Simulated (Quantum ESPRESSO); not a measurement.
Single-point calculation of AlN

- system: AlN (2 atoms in the cell)
- method: Kohn-Sham DFT of a periodic cell, r2SCAN, SG15 PBE 1.2, no spin polarisation (Quantum ESPRESSO 7.5)

The structure derives from a Materials Project entry. The volume is scaled by 0.96.

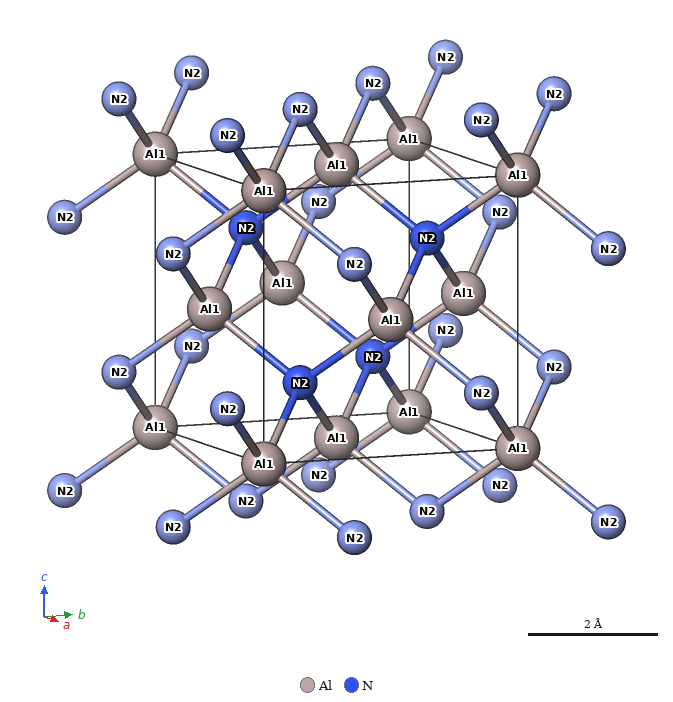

Fig. 1: The structure (ball-and-stick view of the cell 4 times as large as that of the calculation, set on its symmetry axes, seen slightly off an axis; neighbours outside the cell are drawn fainter; atoms are numbered from 1 in the order of the input). An atom can appear more than once, as a periodic image.

Results in brief:

| quantity | value |
| --- | --- |
| outcome | converged |
| space group (tolerance 0.01 Å) | F-43m (216) |
| electrons treated | 16 |
| free energy | −2158.0765 eV |
| Fermi energy | 11.461 eV |
| gap on the k-point mesh | 3.94 eV |
| pressure | 10.72 GPa |
| hardware | 2 threads of Intel Xeon (Sapphire Rapids), 16 GiB of memory available, shared host |
| wall time | 1.8 min (CPU time 3.7 min) |
| peak memory | 0.24 GiB |

Notes:

Further notes kept with the run: potentials made for another functional. Points of doubt noted for this run: potentials made for another functional. The cell is under a pressure of 10.7 GPa at this level, so it is not at its volume of zero pressure.

The input:
```
&CONTROL
  calculation = 'scf'
  prefix = 'pwscf'
  outdir = './tmp'
  pseudo_dir = './pseudo'
  tstress = .true.
  disk_io = 'nowf'
/
&SYSTEM
  ibrav = 0
  nat = 2
  ntyp = 2
  ecutwfc = 88
  nbnd = 14
  input_dft = 'r2scan'
  occupations = 'smearing'
  smearing = 'fd'
  degauss = 0.00367493
  nosym = .true.
  nr1 = 36
  nr2 = 36
  nr3 = 36
/
&ELECTRONS
  conv_thr = 1d-08
  electron_maxstep = 120
  mixing_beta = 0.5
/
ATOMIC_SPECIES
Al    26.9815 Al_ONCV_PBE-1.2.upf
N     14.0070 N_ONCV_PBE-1.2.upf
CELL_PARAMETERS angstrom
   0.0000000000    2.1544765148    2.1544765148
   2.1544765148    0.0000000000    2.1544765148
   2.1544765148    2.1544765148    0.0000000000
ATOMIC_POSITIONS crystal
Al     0.0000000000    0.0000000000    0.0000000000
N      0.2500000000    0.2500000000    0.2500000000
K_POINTS automatic
8 8 8 0 0 0
```

Run as:
```bash
OMP_NUM_THREADS=1 mpirun -n 2 pw.x -nk 2 -in pw.in > pw.out
```

The program's output:
```
This program is part of the open-source Quantum ESPRESSO suite
     for quantum simulation of materials; please cite
         "P. Giannozzi et al., J. Phys.:Condens. Matter 21 395502 (2009);
         "P. Giannozzi et al., J. Phys.:Condens. Matter 29 465901 (2017);
         "P. Giannozzi et al., J. Chem. Phys. 152 154105 (2020);
          URL
     in publications or presentations arising from this work. More details at

     IMPORTANT: XC functional enforced from input :
     Exchange-correlation= R2SCAN
                           (   0   0   0   0   0 497 498)
     Any further DFT definition will be discarded
     Please, verify this is what you really want

     K-points division:     npool     =       2
     Subspace diagonalization in iterative solution of the eigenvalue problem:
     a serial algorithm will be used

     G-vector sticks info
     --------------------
     sticks:   dense  smooth     PW     G-vecs:    dense   smooth      PW
     Sum         805     805    253                15065    15065    2685

     Using Slab Decomposition

     bravais-lattice index     =            0
     lattice parameter (alat)  =       5.7578  a.u.
     unit-cell volume          =     134.9746 (a.u.)^3
     number of atoms/cell      =            2
     number of atomic types    =            2
     number of electrons       =        16.00
     number of Kohn-Sham states=           14
     kinetic-energy cutoff     =      88.0000  Ry
     charge density cutoff     =     352.0000  Ry
     scf convergence threshold =      1.0E-08
     mixing beta               =       0.5000
     number of iterations used =            8  plain     mixing
     Exchange-correlation= R2SCAN
                           (   0   0   0   0   0 497 498)

     celldm(1)=   5.757787  celldm(2)=   0.000000  celldm(3)=   0.000000
     celldm(4)=   0.000000  celldm(5)=   0.000000  celldm(6)=   0.000000

     crystal axes: (cart. coord. in units of alat)
               a(1) = (   0.000000   0.707107   0.707107 )
               a(2) = (   0.707107   0.000000   0.707107 )
               a(3) = (   0.707107   0.707107   0.000000 )

     reciprocal axes: (cart. coord. in units 2 pi/alat)
               b(1) = ( -0.707107  0.707107  0.707107 )
               b(2) = (  0.707107 -0.707107  0.707107 )
               b(3) = (  0.707107  0.707107 -0.707107 )

     PseudoPot. # 1 for Al read from file:
     Al_ONCV_PBE-1.2.upf
     Pseudo is Norm-conserving, Zval = 11.0
     Generated using ONCVPSP code by D. R. Hamann
     Using radial grid of  602 points,  4 beta functions with:
                l(1) =   0
                l(2) =   0
                l(3) =   1
                l(4) =   1

     PseudoPot. # 2 for N  read from file:
     N_ONCV_PBE-1.2.upf
     Pseudo is Norm-conserving, Zval =  5.0
     Generated using ONCVPSP code by D. R. Hamann
     Using radial grid of  602 points,  4 beta functions with:
                l(1) =   0
                l(2) =   0
                l(3) =   1
                l(4) =   1

     atomic species   valence    mass     pseudopotential
     Al               11.00    26.98150     Al( 1.00)
     N                 5.00    14.00700     N ( 1.00)

     No symmetry found

   Cartesian axes

     site n.     atom                  positions (alat units)
         1        Al     tau(   1) = (   0.0000000   0.0000000   0.0000000  )
         2        N      tau(   2) = (   0.3535534   0.3535534   0.3535534  )

     number of k points=   260  Fermi-Dirac smearing, width (Ry)=  0.0037

     Number of k-points >= 100: set verbosity='high' to print them.

     Dense  grid:    15065 G-vectors     FFT dimensions: (  36,  36,  36)

     WARNING: libxc functional with ID  497 depends
      on external parameters: check the user_guide of
      QE if you need to modify them or to check their
      default values.

     WARNING: libxc functional with ID  498 depends
      on external parameters: check the user_guide of
      QE if you need to modify them or to check their
      default values.

     Initial potential from superposition of free atoms

     starting charge      15.9159, renormalised to      16.0000
     Starting wfcs are random

     Self-consistent Calculation

     iteration #  1     ecut=    88.00 Ry     beta= 0.50
     Davidson diagonalization with overlap
     ethr =  1.00E-02,  avg # of iterations =  8.3

     total energy              =    -158.45844495 Ry
     estimated scf accuracy    <      40.36859801 Ry

     iteration #  2     ecut=    88.00 Ry     beta= 0.50
     Davidson diagonalization with overlap
     ethr =  1.00E-02,  avg # of iterations =  1.0

     total energy              =    -158.60478484 Ry
     estimated scf accuracy    <       7.78210095 Ry

     iteration #  3     ecut=    88.00 Ry     beta= 0.50
     Davidson diagonalization with overlap
     ethr =  1.00E-02,  avg # of iterations =  1.0

     total energy              =    -158.61352487 Ry
     estimated scf accuracy    <       0.29493378 Ry

     iteration #  4     ecut=    88.00 Ry     beta= 0.50
     Davidson diagonalization with overlap
     ethr =  1.84E-03,  avg # of iterations =  1.0

     total energy              =    -158.61564247 Ry
     estimated scf accuracy    <       0.00129081 Ry

     iteration #  5     ecut=    88.00 Ry     beta= 0.50
     Davidson diagonalization with overlap
     ethr =  8.07E-06,  avg # of iterations =  3.8

     total energy              =    -158.61569280 Ry
     estimated scf accuracy    <       0.00005566 Ry

     iteration #  6     ecut=    88.00 Ry     beta= 0.50
     Davidson diagonalization with overlap
     ethr =  3.48E-07,  avg # of iterations =  2.1

     total energy              =    -158.61569648 Ry
     estimated scf accuracy    <       0.00002265 Ry

     iteration #  7     ecut=    88.00 Ry     beta= 0.50
     Davidson diagonalization with overlap
     ethr =  1.42E-07,  avg # of iterations =  1.0

     total energy              =    -158.61569679 Ry
     estimated scf accuracy    <       0.00000437 Ry

     iteration #  8     ecut=    88.00 Ry     beta= 0.50
     Davidson diagonalization with overlap
     ethr =  2.73E-08,  avg # of iterations =  1.0

     total energy              =    -158.61569681 Ry
     estimated scf accuracy    <       0.00000006 Ry

     iteration #  9     ecut=    88.00 Ry     beta= 0.50
     Davidson diagonalization with overlap
     ethr =  3.79E-10,  avg # of iterations =  1.0

     End of self-consistent calculation

     Number of k-points >= 100: set verbosity='high' to print the bands.

     the Fermi energy is    11.4614 ev

!    total energy              =    -158.61569681 Ry
     estimated scf accuracy    <          7.4E-09 Ry
     smearing contrib. (-TS)   =       0.00000000 Ry
     internal energy E=F+TS    =    -158.61569681 Ry

     The total energy is F=E-TS. E is the sum of the following terms:
     one-electron contribution =     -82.83846273 Ry
     hartree contribution      =      38.43491498 Ry
     xc contribution           =     -21.17188052 Ry
     ewald contribution        =     -93.04026854 Ry

     convergence has been achieved in   9 iterations

     Computing stress (Cartesian axis) and pressure

          total   stress  (Ry/bohr**3)                   (kbar)     P=      107.22
   0.00072886   0.00000000  -0.00000000          107.22        0.00       -0.00
   0.00000000   0.00072886  -0.00000000            0.00      107.22       -0.00
  -0.00000000  -0.00000000   0.00072886           -0.00       -0.00      107.22

=------------------------------------------------------------------------------=
   JOB DONE.
=------------------------------------------------------------------------------=
```

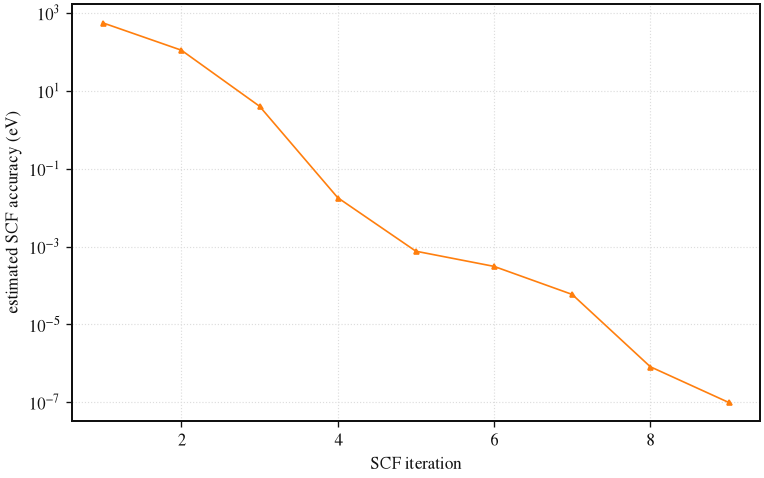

Fig. 2: Convergence of the self-consistent field: estimated SCF accuracy against the iteration. The field takes 9 iterations in all.
